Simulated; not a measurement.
```
CELL_PARAMETERS angstrom
6.44275 0.00000 0.00000
0.00000 6.44275 0.00000
0.00000 0.00000 6.44275
ATOMIC_POSITIONS crystal
Si 0.25000 0.37500 0.00000
Si 0.75000 0.87500 0.50000
Si 0.00000 0.25000 0.37500
Si 0.50000 0.75000 0.87500
Si 0.00000 0.75000 0.12500
Si 0.50000 0.25000 0.62500
Si 0.37500 0.00000 0.25000
Si 0.87500 0.50000 0.75000
Si 0.12500 0.00000 0.75000
Si 0.62500 0.50000 0.25000
Si 0.75000 0.12500 0.00000
Si 0.25000 0.62500 0.50000
N 0.78125 0.28125 0.21875
N 0.28125 0.78125 0.71875
N 0.46875 0.53125 0.03125
N 0.96875 0.03125 0.53125
N 0.46875 0.46875 0.46875
N 0.96875 0.96875 0.96875
N 0.03125 0.46875 0.53125
N 0.53125 0.96875 0.03125
N 0.21875 0.21875 0.21875
N 0.71875 0.71875 0.71875
N 0.28125 0.21875 0.78125
N 0.78125 0.71875 0.28125
N 0.53125 0.03125 0.46875
N 0.03125 0.53125 0.96875
N 0.21875 0.78125 0.28125
N 0.71875 0.28125 0.78125
```

Space group I-43d; a cell that goes back to a database of computed crystals (as listed there, or changed since), not necessarily the ambient phase; started from the database structure prototype, which need not be the ambient phase.

Theory: DFT, r2SCAN, plane waves, PAW.

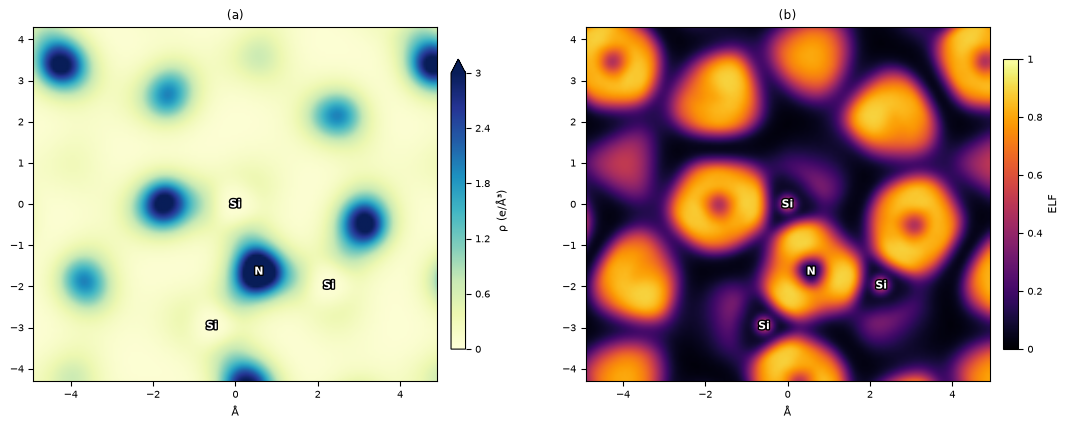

Si3N4. (a) valence charge density (pseudo); (b) electron localisation function on the (111) plane of the conventional cell.

The density is the valence pseudo-density of a PAW calculation; it isn't the true density close to the nuclei.

### What do the fields say about this system?

- The section cuts through Si and N sites.
- Atoms just off the plane (Si, 0.9 Å away and N, 0.3 Å away) can leave unmarked features too.
- Si–N (1.74 Å): ρ at the midpoint is about 1.1 e/Å³; the ELF peaks at about 0.90 between the atoms (a polar covalent bond).
- Between the atoms the lowest density in this plane is 0.05 e/Å³.

### Does the calculation give a band gap?

It is gapped, with a Kohn–Sham gap of 4.8 eV on the k-point mesh, an upper bound to the gap of this method.

Timing: the r2SCAN relaxation behind this (14 atoms in its input) took 11 s of wall time on one NVIDIA H100 GPU, with 2 threads of AMD EPYC 7R13 (Zen 3). The host was shared, so the time is rough. The program was a development build.
